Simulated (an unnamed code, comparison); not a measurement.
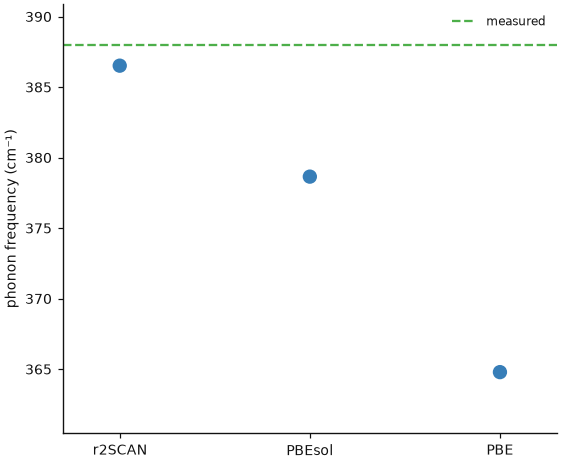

Figure. Longitudinal (LO) partner of zone-centre mode Eu no. 1: LO level 1 of that symmetry counted upwards, wave vector along the dipole (a or b) by several levels of theory beside the measured value for Al₂O₃ (corundum), space group R-3c (No. 167).

The measurement: infrared reflectance with oscillator fit; bare r-plane substrate.

Settings: PBE: 420 eV, k mesh 6×6×6, own relaxed cell; PBEsol: 420 eV, k mesh 6×6×6, own relaxed cell; r2SCAN: 500 eV, k mesh 6×6×6, own relaxed cell.

Where a cell is printed it is the start; the values come from the cell relaxed at the level named.

The measured value is 388 cm⁻¹. Nearest: r2SCAN. From nearest to farthest: r2SCAN 386.5 (−0.4 %); PBEsol 378.7 (−2.4 %); PBE 364.8 (−6.0 %) (values in cm⁻¹). All levels lie below the measurement.

Calculation (unnamed code): density functional and related methods for the ideal system with static nuclei, beside a published experiment.

Structure:
```
CELL_PARAMETERS angstrom
2.38025 1.37424 4.33187
-2.38025 1.37424 4.33187
0.00000 -2.74848 4.33187
ATOMIC_POSITIONS crystal
Al 0.35216 0.35216 0.35216
Al 0.14784 0.14784 0.14784
Al 0.64784 0.64784 0.64784
Al 0.85216 0.85216 0.85216
O 0.55668 0.94332 0.25000
O 0.25000 0.55668 0.94332
O 0.94332 0.25000 0.55668
O 0.44332 0.05668 0.75000
O 0.75000 0.44332 0.05668
O 0.05668 0.75000 0.44332
```

Caveats: about the measurement: fit to r-plane substrate reflectance at 45° p-polarization; weak mode, TO-LO splitting smaller than the damping; about the measurement and the calculation: same symmetry and rank, longitudinal partner; small TO-LO splitting in both; runs made as convergence tests (coarser mesh, lower cutoff, thinner slab) are left out here.

Notes kept with the whole set of runs made for this paper; some concern runs or levels that aren't shown here:
- Warning in the output of PBE, cutoff lowered to 240 eV gamma on 6×6×6: Warning: basis.ecutwfc = 240 eV is below the records' recommended 420 eV, and the density's cutoff is lower with it unless basis.ecutrho_ratio is high enough to keep the records' density cutoff: compare with a run at a higher cutoff
- Warning in the output of PBE, coarse k mesh gamma on 3×3×3: WARN: field response: ε∞ stands inside a basis, on 4×4×4 points; the force constants stand on the 3×3×3 k-mesh, whose period is 13.34 times the interband length at k = (0.0000, 0.0000, 0.0000), direct gap 5.851 eV, under 14: take them and everything formed from them as unconverged, and compare with a denser kpoints.mp_grid
- The levels marked 'coarse k mesh' or 'cutoff lowered' are unconverged on purpose, to show what the saving costs.
- The runs used are flagged as follows: the cutoff lies below the one recommended for the datasets (PBE, cutoff lowered to 240 eV gamma on 6×6×6); the k mesh is coarse for the response to a field (PBE, coarse k mesh gamma on 3×3×3).

Timing: 14 of the runs behind this (unnamed code) needed 4.2 s to 9 min of wall time each (median 36 s), on 1 to 4 threads of various Arm Neoverse and Intel Xeon processors. For example: PBEsol cell relaxation (10 atoms), 6.8 s on 2 threads; r2SCAN cell relaxation (10 atoms), 9.4 s on 4 threads; PBE+D3(BJ) cell relaxation (10 atoms), 12 s on 4 threads; PBE phonon run (3 runs), 83 s to 9 min each on 1 to 2 threads; r2SCAN phonon run, 4.7 min on 4 threads; PBEsol phonon run, 8.9 min on 2 threads. Launch command of the longest: `dft run input.yaml --threads 2 --pin off --max-ram 5120MiB --backend cpu --events-out ev --progress --plain --runs-dir out`. This isn't a like-for-like benchmark. The hosts were shared, so the times are rough. The unnamed code was a development build.
